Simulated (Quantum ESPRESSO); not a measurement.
# A series of single points on La2O3

System: La2O3 (P-62m, 5 atoms in the cell).
Method: Kohn-Sham DFT of a periodic cell, PBEsol, GBRV 1.5 PBEsol, no spin polarisation (Quantum ESPRESSO 7.5).

The 7 runs differ only in the geometry, by an even scaling of the cell at fixed fractional positions. The structure derives from a Materials Project entry.

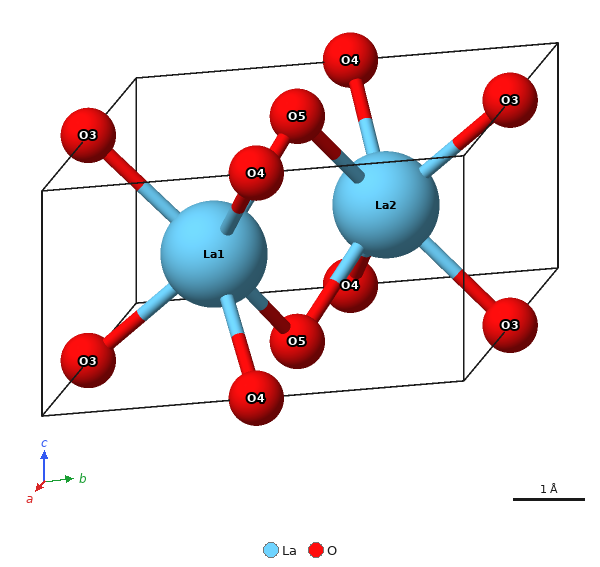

Figure 1. The structure of run 4 (ball-and-stick view of the cell of the calculation, seen slightly off an axis; atoms are numbered from 1 in the order of the input).

### Input of run 4
```
&CONTROL
  calculation = 'scf'
  prefix = 'pwscf'
  outdir = './tmp'
  pseudo_dir = './pseudo'
  tprnfor = .true.
  tstress = .true.
  disk_io = 'nowf'
/
&SYSTEM
  ibrav = 0
  nat = 5
  ntyp = 2
  ecutwfc = 45
  ecutrho = 360
  nbnd = 28
  occupations = 'smearing'
  smearing = 'fd'
  degauss = 0.00367493
/
&ELECTRONS
  conv_thr = 1d-09
  electron_maxstep = 120
  mixing_beta = 0.5
/
ATOMIC_SPECIES
La   138.9055 la_pbesol_v1.uspp.F.UPF
O     15.9990 o_pbesol_v1.2.uspp.F.UPF
CELL_PARAMETERS angstrom
   6.2667802772    0.0000000000    0.0000000000
  -3.1333901386    5.4271909200    0.0000000000
   0.0000000000    0.0000000000    3.2997660000
ATOMIC_POSITIONS crystal
La     0.6666666667    0.3333333333    0.5000000000
La     0.3333333333    0.6666666667    0.5000000000
O      0.5080139900    0.0000000000    0.0000000000
O      0.0000000000    0.5080139900    0.0000000000
O      0.4919860100    0.4919860100    0.0000000000
K_POINTS automatic
5 5 8 0 0 0
```

Command:
```bash
OMP_NUM_THREADS=1 mpirun -n 2 pw.x -nk 2 -in pw.in > pw.out
```

Lattice vectors (Å) and fractional positions of run 4:
```
   6.266780    0.000000    0.000000
  -3.133390    5.427191    0.000000
   0.000000    0.000000    3.299766
La  0.666667  0.333333  0.500000
La  0.333333  0.666667  0.500000
O   0.508014  0.000000  0.000000
O  -0.000000  0.508014  0.000000
O   0.491986  0.491986  0.000000
```

Run 3 differs from it as follows:
```diff
-   6.2667802772    0.0000000000    0.0000000000
-  -3.1333901386    5.4271909200    0.0000000000
-   0.0000000000    0.0000000000    3.2997660000
+   6.2247200819    0.0000000000    0.0000000000
+  -3.1123600409    5.3907657224    0.0000000000
+   0.0000000000    0.0000000000    3.2776192522
```

### Results, with one run withheld

```csv
run,volume per atom (Å³),"free energy per atom, from the lowest run given (meV)",pressure (GPa),gap on the mesh (eV)
1,21.099,20.64,6.04,1.11
2,21.548,7.21,3.49,1.24
3,21.997,?,?,?
4,22.446,0.00,−0.85,1.46
5,22.895,4.90,−2.70,1.56
6,23.344,14.72,−4.36,1.66
7,23.792,28.95,−5.85,1.74
```

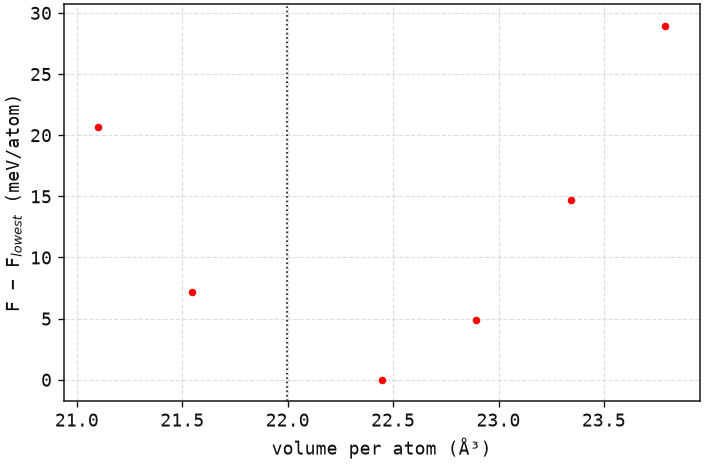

Figure 2. Free energy per atom of the runs given; the dotted line marks run 3.

Fit the runs given and predict run 3.

A cubic polynomial in V^(−2/3) (the Birch–Murnaghan form), fitted to the 6 runs given, misses them by at most 0.01 meV per atom. With x = V^(−2/3) − 0.12552 Å⁻², it reads F = 0.22375 − 1652.7 x + 9.8616e+05 x² + 1.0264e+06 x³ (meV per atom). At run 3 it gives 0.56 meV per atom, and the run itself gives 0.55. The slope of the fit gives a pressure −dF/dV of 1.25 GPa there, and the run prints 1.20 GPa. The fit has its minimum at 22.264 Å³ per atom, where V d²F/dV² gives 101 GPa. Cell shape and fractional positions are held, so this is the stiffness under even scaling; the relaxed bulk modulus wasn't computed. The gap on the mesh goes, without turning, from 1.11 eV in run 1 to 1.74 eV in run 7; run 3 has 1.36 eV. These are gaps of this functional on this mesh, which can miss the band edges; they aren't the measured gap.

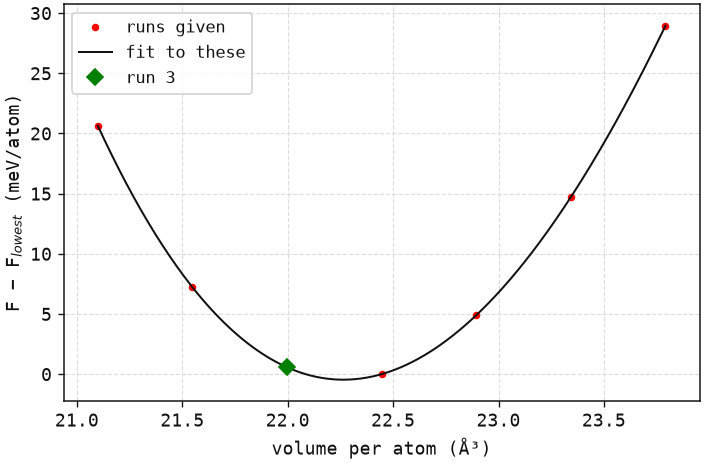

Figure 3. The fit and the withheld run.

### Some lines of the output (run 3)
```
[...]
     total energy              =    -301.80006627 Ry
     total energy              =    -301.80162977 Ry
     total energy              =    -301.80160274 Ry
     total energy              =    -301.80162306 Ry
     total energy              =    -301.80163169 Ry
     total energy              =    -301.80163121 Ry
     total energy              =    -301.80163114 Ry
     total energy              =    -301.80163117 Ry
     total energy              =    -301.80163118 Ry
     the Fermi energy is     7.1254 ev
!    total energy              =    -301.80163118 Ry
     The total energy is F=E-TS. E is the sum of the following terms:
     Computing stress (Cartesian axis) and pressure
          total   stress  (Ry/bohr**3)                   (kbar)     P=       12.03
```

Notes on the run: negative rho.

Run times: 7 timed runs behind this (PBEsol single point; inputs of 5 atoms) took 56 to 70 s of wall time each (median 67 s), on 2 MPI ranks of Intel Xeon Platinum 8375C (Ice Lake). The hosts were shared with other jobs, which can slow a run.
